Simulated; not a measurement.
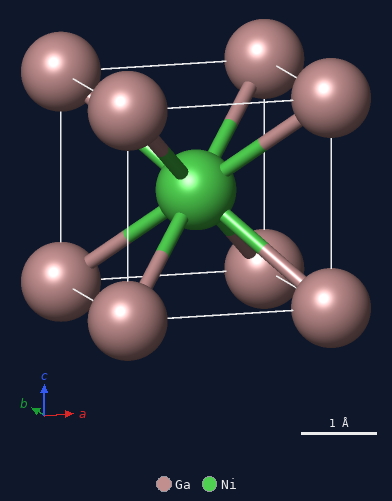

Lattice vibrations of solid GaNi, space group Pm-3m (No. 221), at the zone centre. Style: ball-and-stick. Shown: the cell of the calculation, slightly off an axis.

Method: DFT PBEsol, scalar-relativistic, plane waves, PAW. Settings: plane-wave cutoff 420 eV; k-point mesh 14 × 14 × 14; occupations fermi dirac; smearing width 0.15 eV; no spin polarisation.

The frequencies depend somewhat on the k-mesh and the smearing.

List the optical modes.

The calculation's cell holds 2 atoms, so there are 3 optical modes, in 1 level. The optical modes span T₁u. No level is unstable.

| level | symmetry | frequency (cm⁻¹) | activity |
| --- | --- | --- | --- |
| 1 | T₁u | 212 | infrared-active |

In this calculation the crystal has no gap, so free carriers would screen its infrared response.

The displacement patterns (one member of each degenerate set):

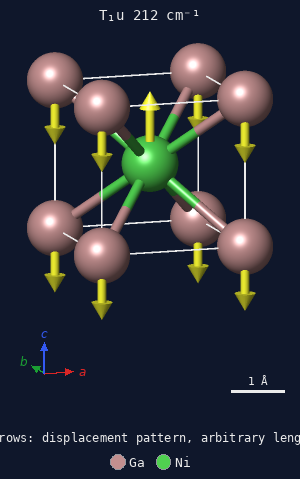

Limits of the set-up: an element that often carries a moment was run without spin polarisation.

Time and hardware: a run of the PBEsol phonon calculation behind this took 40 s (wall time) on one thread of Arm Neoverse V1, with a peak memory of 0.7 GiB. The command was `dft run input.yaml --threads 1 --pin off --max-ram 3072MiB --backend cpu --events-out ev --progress --plain --runs-dir out`. The host was shared with other jobs. The program was a development build.
